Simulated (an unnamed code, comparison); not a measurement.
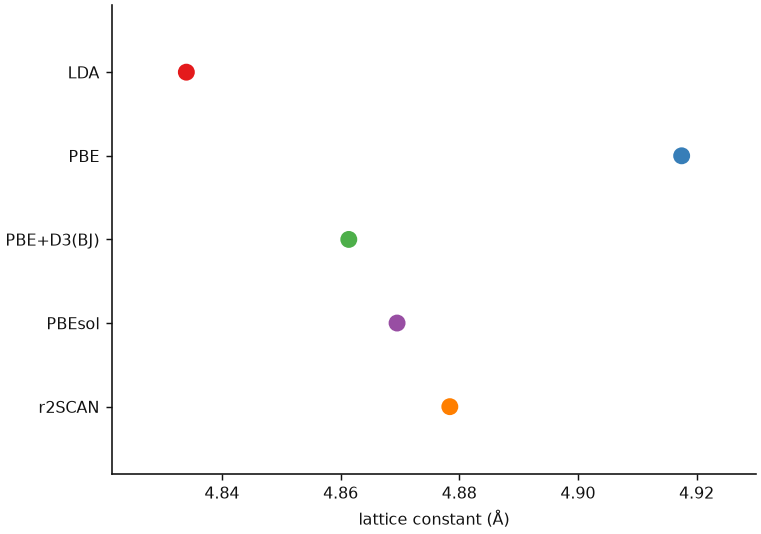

The plot gives the lattice constant a (P2_13, standard setting) of PtAl (cubic chiral B20 (FeSi type)), space group P2_13 (No. 198) by several levels of theory; the measured value is left out.

How it was computed, with the unnamed code: density functional and related methods for the ideal system with static nuclei, beside a published experiment.

measurement temperature 300 K.

The measurement: powder XRD, Rietveld refinement; crushed Czochralski-grown single crystal.

Settings: LDA: 420 eV, k mesh 8×8×8, own relaxed cell; PBE: 420 eV, k mesh 8×8×8, own relaxed cell; PBE+D3(BJ): 420 eV, k mesh 8×8×8, own relaxed cell; PBEsol: 420 eV, k mesh 8×8×8, own relaxed cell; r2SCAN: 500 eV, k mesh 8×8×8, own relaxed cell.

### Where does the measured value lie?

The measured value is 4.864 Å. Nearest: PBE+D3(BJ). From nearest to farthest: PBE+D3(BJ) 4.861 (−0.1 %); PBEsol 4.870 (+0.1 %); r2SCAN 4.878 (+0.3 %); LDA 4.834 (−0.6 %); PBE 4.917 (+1.1 %) (values in Å). The measurement lies within the span of the levels: LDA falls short and PBE overshoots, the usual pattern of over- and underbinding.

Caveats: about the measurement: room-temperature value; no uncertainty given; about the measurement and the calculation: same cubic lattice constant of the same phase, measured at room temperature against static nuclei; runs made as convergence tests (coarser mesh, lower cutoff, thinner slab) are left out here.

Notes kept with the whole set of runs made for this paper; some concern runs or levels that aren't shown here:
- Warning in the output of PBE, cutoff lowered to 240 eV probe on 4×4×4, PBE, cutoff lowered to 240 eV relax on 8×8×8, PBE, cutoff lowered to 240 eV tightm on 8×8×8: Warning: basis.ecutwfc = 240 eV is below the records' recommended 420 eV, and the density's cutoff is lower with it unless basis.ecutrho_ratio is high enough to keep the records' density cutoff: compare with a run at a higher cutoff
- Cells, moduli and phonons were computed without spin-orbit coupling.
- The levels marked 'coarse k mesh' or 'cutoff lowered' are unconverged on purpose, to show what the saving costs.
- The runs used are flagged as follows: the cutoff lies below the one recommended for the datasets (PBE, cutoff lowered to 240 eV probe on 4×4×4, PBE, cutoff lowered to 240 eV relax on 8×8×8, PBE, cutoff lowered to 240 eV tightm on 8×8×8).
- The levels differ in their occupations: smearing of 0.15 eV for PBE, coarse k mesh, PBE, cutoff lowered to 240 eV, PBE, PBEsol; smearing of 0.1 eV for LDA, PBE+D3(BJ), r2SCAN.

Wall times with 8 atoms in the input, where recorded: PBEsol single point, 0.53 s on 4 threads; PBE single point (2 runs), 2.2 to 4.7 s each on one thread; PBEsol cell relaxation (2 runs), 8.6 to 9.2 s each on 4 threads; PBE cell relaxation (5 runs), 23 s to 3.8 min each on 1 to 4 threads; PBE+D3(BJ) cell relaxation, 2.6 min on 2 threads; LDA cell relaxation, 2.9 min on 2 threads; r2SCAN cell relaxation, 4.5 min on 2 threads. They ran on various AMD EPYC, Arm Neoverse and Intel Xeon processors. Launch command of the longest: `dft run input.yaml --threads 2 --pin off --max-ram 5120MiB --backend cpu --events-out ev --progress --plain --runs-dir out`. Each time covers all that its run computed. The hosts were shared, so the times are rough. The unnamed code was a development build.
